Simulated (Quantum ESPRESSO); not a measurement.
# CaIn: 7 runs along one coordinate

System: CaIn (Pm-3m, 2 atoms in the cell).
Method: Kohn-Sham DFT of a periodic cell, PBE, SSSP 1.3 efficiency PBE, no spin polarisation (Quantum ESPRESSO 7.5).

The 7 runs differ only in the geometry, by an even scaling of the cell at fixed fractional positions. The structure derives from a Materials Project entry.

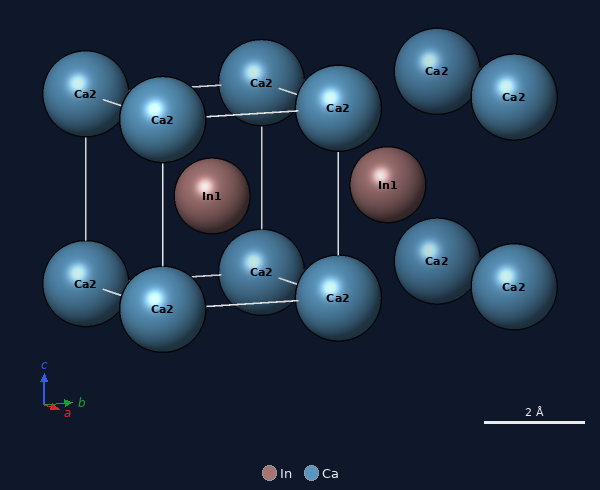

Figure 1. The structure of run 4 (spheres-only view of the cell of the calculation, repeated 1 × 2 × 1, seen slightly off an axis; atoms are numbered from 1 in the order of the input).

### The input of run 4
```
&CONTROL
  calculation = 'scf'
  prefix = 'pwscf'
  outdir = './tmp'
  pseudo_dir = './pseudo'
  tprnfor = .true.
  tstress = .true.
  disk_io = 'low'
/
&SYSTEM
  ibrav = 0
  nat = 2
  ntyp = 2
  ecutwfc = 55
  ecutrho = 440
  nbnd = 18
  occupations = 'smearing'
  smearing = 'fd'
  degauss = 0.00367493
/
&ELECTRONS
  conv_thr = 4d-10
  electron_maxstep = 120
  mixing_beta = 0.5
/
ATOMIC_SPECIES
In   114.8180 In.pbe-dn-rrkjus_psl.0.2.2.UPF
Ca    40.0780 Ca_pbe_v1.uspp.F.UPF
CELL_PARAMETERS angstrom
   3.8433653200    0.0000000000    0.0000000000
   0.0000000000    3.8433653200    0.0000000000
   0.0000000000    0.0000000000    3.8433653200
ATOMIC_POSITIONS crystal
In     0.5000000000    0.5000000000    0.5000000000
Ca     0.0000000000    0.0000000000    0.0000000000
K_POINTS automatic
7 7 7 0 0 0
```

### File pp_density.in of run 4
```
&INPUTPP
  prefix = 'pwscf'
  outdir = './tmp'
  filplot = 'density.dat'
  plot_num = 0
/
&PLOT
  nfile = 1
  filepp(1) = 'density.dat'
  iflag = 3
  output_format = 6
  fileout = 'density.cube'
/
```

### File pp_potential.in of run 4
```
&INPUTPP
  prefix = 'pwscf'
  outdir = './tmp'
  filplot = 'potential.dat'
  plot_num = 11
/
&PLOT
  nfile = 1
  filepp(1) = 'potential.dat'
  iflag = 3
  output_format = 6
  fileout = 'potential.cube'
/
```

Command:
```bash
OMP_NUM_THREADS=1 pw.x -in pw.in > pw.out
OMP_NUM_THREADS=1 pp.x -in pp_density.in > pp_density.out
OMP_NUM_THREADS=1 pp.x -in pp_potential.in > pp_potential.out
```

Run 3 has the same physical settings and fractional positions; its lattice vectors (Å) are:
```
   3.817570    0.000000    0.000000
   0.000000    3.817570    0.000000
   0.000000    0.000000    3.817570
```

### Results, with one run withheld

```csv
run,volume per atom (Å³),"free energy per atom, from the lowest run given (meV)",pressure (GPa)
1,26.683,18.99,3.09
2,27.251,9.68,2.13
3,27.818,?,?
4,28.386,0.49,0.47
5,28.954,0.00,−0.23
6,29.521,1.88,−0.87
7,30.089,5.90,−1.44
```

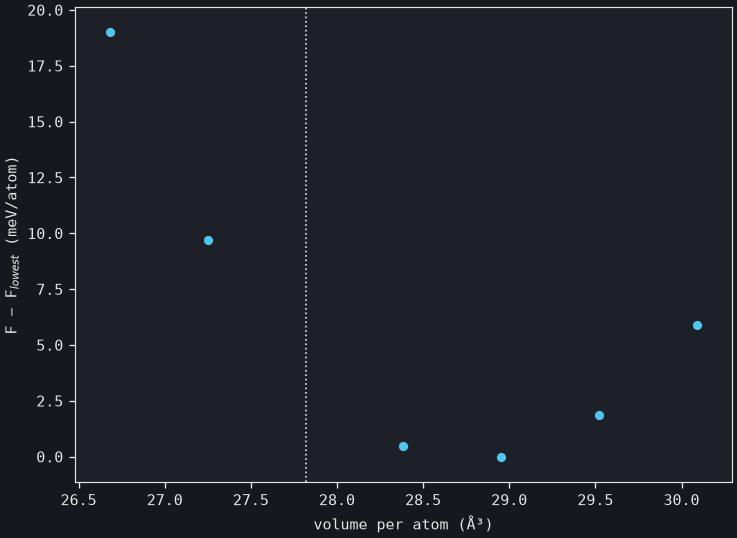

Figure 2. Free energy per atom of the runs given; the dotted line marks run 3.

Fit the runs given and predict run 3.

A cubic polynomial in V^(−2/3) (the Birch–Murnaghan form), fitted to the 6 runs given, misses them by under 0.01 meV per atom. With x = V^(−2/3) − 0.10733 Å⁻², it reads F = 0.33926 + 1065 x + 6.2682e+05 x² + 8.0351e+05 x³ (meV per atom). At run 3 it gives 3.63 meV per atom, and the run itself gives 3.62. The slope of the fit gives a pressure −dF/dV of 1.28 GPa there, and the run prints 1.25 GPa. The fit has its minimum at 28.781 Å³ per atom, where V d²F/dV² gives 35.1 GPa: the bulk modulus at this level, since symmetry fixes the shape and the positions.

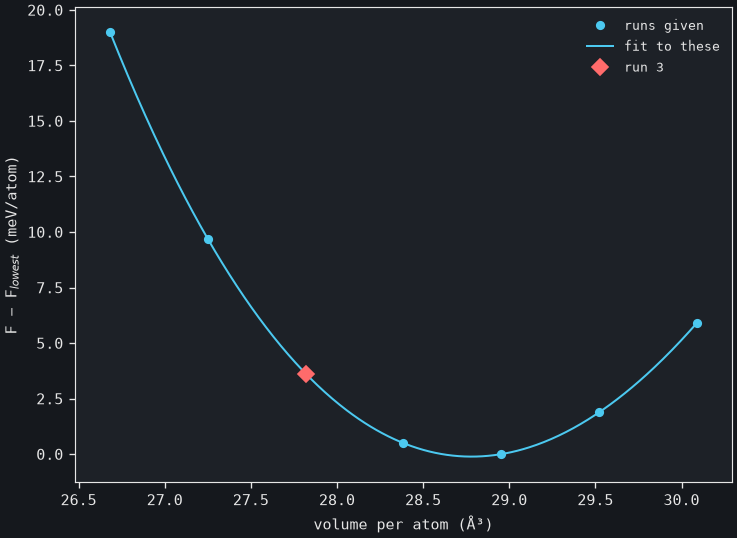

Figure 3. The fit and the withheld run.

### Some lines of the output (run 3)
```
[...]
     number of k points=    20  Fermi-Dirac smearing, width (Ry)=  0.0037
     total energy              =    -219.83521499 Ry
     total energy              =    -219.83930887 Ry
     total energy              =    -219.83956002 Ry
     total energy              =    -219.83959934 Ry
     total energy              =    -219.83961036 Ry
     total energy              =    -219.83961083 Ry
     total energy              =    -219.83961087 Ry
     total energy              =    -219.83961088 Ry
     the Fermi energy is     8.5531 ev
!    total energy              =    -219.83961089 Ry
     The total energy is F=E-TS. E is the sum of the following terms:
     Computing stress (Cartesian axis) and pressure
          total   stress  (Ry/bohr**3)                   (kbar)     P=       12.54
```

Timing: 7 timed runs behind this (PBE single point; inputs of 2 atoms) took 20 to 24 s of wall time each (median 22 s), on one thread of Arm Neoverse V2. The hosts were shared with other jobs.
